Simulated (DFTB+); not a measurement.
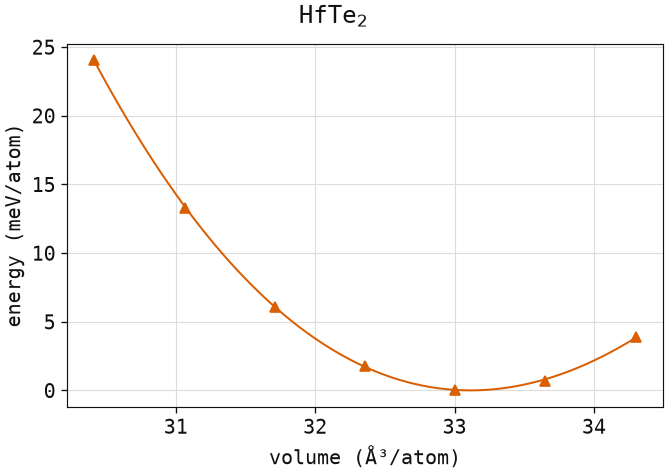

Caption: Energy against volume for HfTe₂, space group P-3m1 (No. 164).

A third-order Birch–Murnaghan fit gives V0 = 33.11 Å³/atom, B0 = 30.6 GPa and B′ = 3.7. The energy is 24.03 meV/atom at volume 30.42 Å³/atom and 3.88 meV/atom at 34.30 Å³/atom; the lowest computed point is at volume 33.00 Å³/atom (0.04 meV/atom), and no other minimum shows.

Computed with DFTB+ 25.1: tight-binding or semiempirical theory, no spin polarisation; energies at scaled volumes of the given cell, shape and fractions fixed, counted from the fit's minimum, third-order Birch-Murnaghan fit. Level: GFN1-xTB.

```tsv
setting	value
k mesh	3×3×3
occupations	Fermi–Dirac
smearing width	0.05 eV
potentials	the method's own minimal valence basis
program settings	supercell 2,2,1, atoms in supercell 12
```

Structure:
```cif
data_structure
_symmetry_space_group_name_H-M 'P 1'
_symmetry_Int_Tables_number 1
_cell_length_a 3.9924
_cell_length_b 3.9924
_cell_length_c 7.0324
_cell_angle_alpha 90.000
_cell_angle_beta 90.000
_cell_angle_gamma 120.000
_cell_volume 97.07
loop_
_atom_site_label
_atom_site_type_symbol
_atom_site_fract_x
_atom_site_fract_y
_atom_site_fract_z
_atom_site_occupancy
Hf1 Hf 0.00000 0.00000 0.00000 1
Te1 Te 0.66667 0.33333 0.75270 1
Te2 Te 0.33333 0.66667 0.24730 1
```

Note: older periodic electrostatics; shape and atomic fractions are frozen while scaling, which makes layered, chain and framework solids too stiff.

Timing: the DFTB+ run behind this took 17 s on one thread of AMD EPYC 9R45 (Zen 5). The host was shared with other jobs, which can slow a run.
